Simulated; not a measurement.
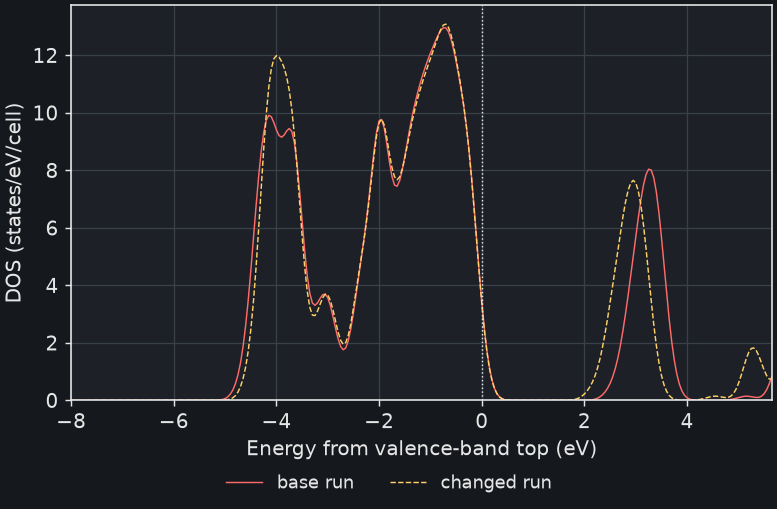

Densities of states of two runs on Ba₂CaMoO₆, space group Fm-3m (No. 225), 10 atoms in the cell, each from its own valence-band top, built from the levels of each run's k mesh with Gaussians 0.4 eV wide, which blur the band edges.

Input of the base run:

```
crystal:
  lattice:
    - [0.0, 4.196154, 4.196154]
    - [4.196154, 0.0, 4.196154]
    - [4.196154, 4.196154, 0.0]
  atoms:
    - { symbol: Ba, position: [0.25, 0.25, 0.25] }
    - { symbol: Ba, position: [0.75, 0.75, 0.75] }
    - { symbol: Ca, position: [0.0, 0.0, 0.0] }
    - { symbol: Mo, position: [0.5, 0.5, 0.5] }
    - { symbol: O, position: [0.72814, 0.27186, 0.27186] }
    - { symbol: O, position: [0.27186, 0.72814, 0.27186] }
    - { symbol: O, position: [0.27186, 0.72814, 0.72814] }
    - { symbol: O, position: [0.72814, 0.27186, 0.72814] }
    - { symbol: O, position: [0.27186, 0.27186, 0.72814] }
    - { symbol: O, position: [0.72814, 0.72814, 0.27186] }
  symmetry: { tolerance: 0.0003 }
kpoints:
  mp_grid: { grid: [4, 4, 4], shift: [0, 0, 0] }
magnetization:
  spin_polarized: false
scf:
  occupations: { method: fermi_dirac }
hamiltonian:
  pseudopotentials: { kind: paw }
  xc: r2scan
basis:
  ecutwfc: 500
output:
  forces: true
  stress: true
  eigenvalues: true
```

Run as:
```bash
dft run input.yaml --threads 1 --pin off --max-ram 2560MiB --backend cpu --events-out ev --progress --plain --runs-dir out
```

The second run changes crystal.symmetry from { tolerance: 0.0003 } to { detect: false }, hamiltonian.xc from r2scan to pbesol and accuracy from the default to high.

**What do the changes do to the electronic structure?**

The base run has a gap of 2.53 eV on its mesh; the changed run has a gap of 2.15 eV on its mesh.

Run times: of two timed runs behind this (inputs of 10 atoms), the shorter needed 11 s of wall time and the longer 39 s, on one thread (processor not recorded). The program was a development build.
